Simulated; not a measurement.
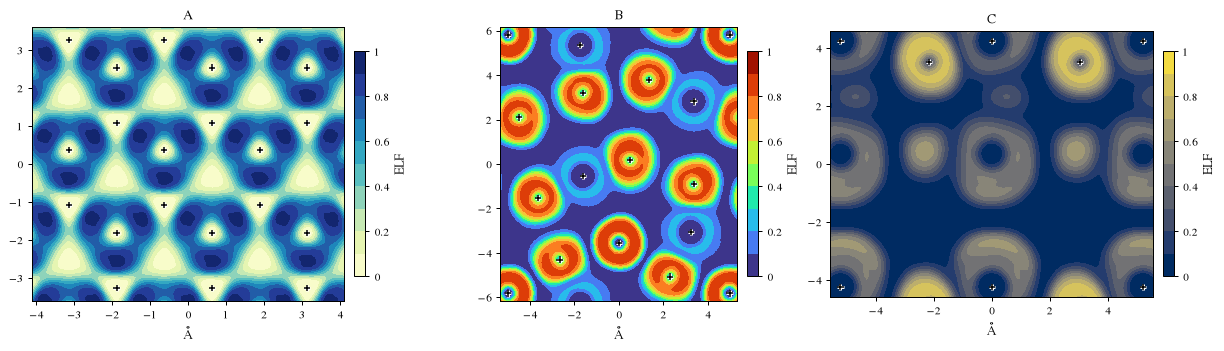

The electron localisation function of 3 systems, each on a plane through atoms (crosses mark nuclei in the plane).

All numbers below come from DFT PBE, scalar-relativistic, plane waves, PAW.

System 1: SrIn2O4, the (010) plane of the conventional cell. Space group Pnma.

```
Sr In O
1.0
     9.96305    0.00000    0.00000
     0.00000    3.31793    0.00000
     0.00000    0.00000   11.65059
Sr In O
4 8 16
Direct
  0.75606 0.25000 0.34777
  0.24394 0.75000 0.65223
  0.25606 0.25000 0.15223
  0.74394 0.75000 0.84777
  0.41857 0.25000 0.89388
  0.58143 0.75000 0.10612
  0.91857 0.25000 0.60612
  0.08143 0.75000 0.39388
  0.43083 0.25000 0.38860
  0.56917 0.75000 0.61140
  0.93083 0.25000 0.11140
  0.06917 0.75000 0.88860
  0.20627 0.25000 0.83212
  0.79373 0.75000 0.16788
  0.70627 0.25000 0.66788
  0.29373 0.75000 0.33212
  0.12105 0.25000 0.52206
  0.87895 0.75000 0.47794
  0.62105 0.25000 0.97794
  0.37895 0.75000 0.02206
  0.52396 0.25000 0.21724
  0.47604 0.75000 0.78276
  0.02396 0.25000 0.28276
  0.97604 0.75000 0.71724
  0.41837 0.25000 0.57428
  0.58163 0.75000 0.42572
  0.91837 0.25000 0.92572
  0.08163 0.75000 0.07428
```

System 2: PbO, the (110) plane of the conventional cell. Space group Pca2₁; a cell that goes back to a database of computed crystals (as listed there, or changed since), not necessarily the ambient phase; started from the database_29 prototype, which need not be the ambient phase.

```yaml
crystal:
  lattice:
    - [5.71305, 0.00000, 0.00000]
    - [0.00000, 6.27476, 0.00000]
    - [0.00000, 0.00000, 5.21384]
  atoms:
    - { symbol: Pb, position: [0.47675, 0.28777, 0.76752] }
    - { symbol: Pb, position: [0.97675, 0.71223, 0.76752] }
    - { symbol: Pb, position: [0.52325, 0.71223, 0.26752] }
    - { symbol: Pb, position: [0.02325, 0.28777, 0.26752] }
    - { symbol: O, position: [0.10008, 0.37829, 0.85202] }
    - { symbol: O, position: [0.60008, 0.62171, 0.85202] }
    - { symbol: O, position: [0.39992, 0.37829, 0.35202] }
    - { symbol: O, position: [0.89992, 0.62171, 0.35202] }
```

System 3: BN, the (001) plane of the conventional cell. Space group P6₃/mmc; a cell that goes back to a database of computed crystals (as listed there, or changed since), not necessarily the ambient phase.

```
CELL_PARAMETERS angstrom
2.51218 0.00000 0.00000
-1.25609 2.17561 0.00000
0.00000 0.00000 8.34316
ATOMIC_POSITIONS crystal
B 0.33333 0.66667 0.25000
B 0.66667 0.33333 0.75000
N 0.33333 0.66667 0.75000
N 0.66667 0.33333 0.25000
```

> Match each panel to its system.

Panel A is system 3, BN: the plane holds B and N. B–N (1.45 Å): the ELF peaks at about 0.95 between the atoms: a shared but strongly polarised pair. Panel B is system 1, SrIn2O4: the plane holds Sr, In and O. In–O (2.17 Å): the ELF peaks at about 0.80 in the valence shell of O, 0.6 Å from its nucleus, and is about 0.15 at the midpoint (no localised pair shows between them). Panel C is system 2, PbO: the plane holds Pb and O. Pb–O (2.28 Å): the ELF peaks at about 0.80 in the valence shell of O, 0.6 Å from its nucleus, and drops to about 0.20 between the two atoms.

Wall time of the runs: PBE single point (28 atoms), 7.7 min on 4 threads; PBE cell relaxation (2 runs, 4 to 8 atoms), 1.4 s to 16 min each on 1 to 4 threads. They ran on Arm Neoverse V1. Launch command of the longest: `dft run input.yaml --threads 1 --pin off --max-ram 2560MiB --backend cpu --events-out ev --progress --plain --runs-dir out`. The times give a sense of scale, and aren't a controlled comparison. The hosts were shared with other jobs. The program was a development build.
